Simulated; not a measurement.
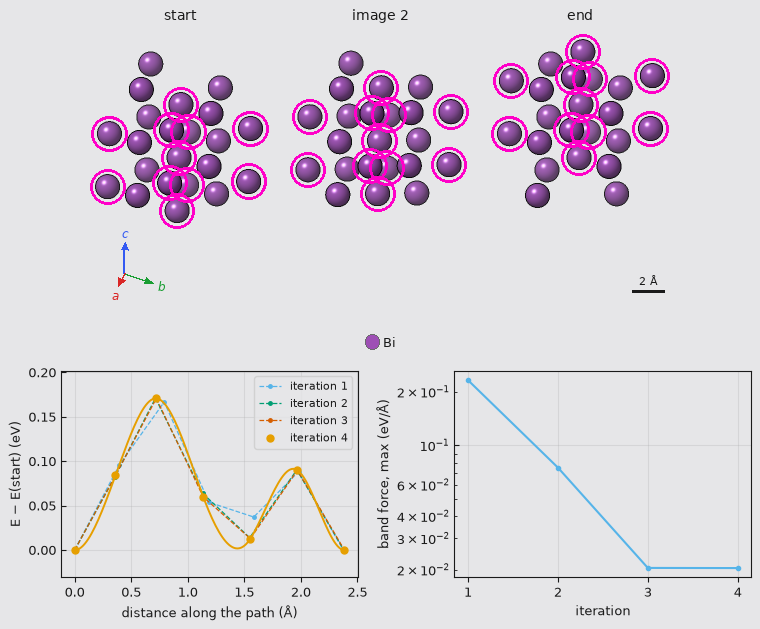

A nudged-elastic-band calculation for a 2-atom cell of Bi (set up in C2/m). Images are numbered from 0 (start) to 6 (end). The plot follows the band through its iterations. The picture is a spheres-only view of the atoms within 5.3 Å of the middle of the path, seen from a free direction. The moving atom is ringed, with any periodic copies.

These are results of DFT, PBE, all-electron LAPW, scalar-relativistic, not measurements.

Input file:
```yaml
crystal:
  lattice:
    - [3.488598, -3.132578, 0.0]
    - [3.488598, 3.132578, 0.0]
    - [-1.260235, 0.0, 3.11355]
  atoms:
    - { symbol: Bi, position: [0.246939, 0.246939, 0.142618] }
    - { symbol: Bi, position: [0.753061, 0.753061, 0.857382] }
kpoints:
  mp_grid: { grid: [5, 5, 7] }
scf:
  occupations: { method: fermi_dirac, width: 0.05 }
hamiltonian:
  xc: pbe
  pseudopotentials: { kind: all_electron, lapw: { basis_error: 0.001 } }
output:
  forces: true
neb:
  images: 5
  f_tol: 0.05
  max_iterations: 40
  relax_end_points: true
  final_atoms:
    - { symbol: Bi, position: [0.246939, 0.246939, 0.142618] }
    - { symbol: Bi, position: [0.753061, 0.753061, 1.857382] }
```

Launched with:
```bash
dft run input.yaml --threads 4 --pin off --max-ram 4096MiB --backend cpu --events-out ev --progress --plain --runs-dir out
```

### How did the profile develop, and is the result final?

The run is converged, with reservations. The band converged in 4 iterations. The largest component of the band force went from 0.23 to 0.02 eV/Å. The climbing image converged on the top of the path. The first iteration put the highest image at 0.167 eV. The two ends have the same energy, and the highest point, image 2, lies 0.171 eV above the start. The profile has 2 maxima (images 2, 5) with a dip at image 4 (+0.013 eV), so the process runs in steps.

The run took roughly 90 core-minutes on a shared host.
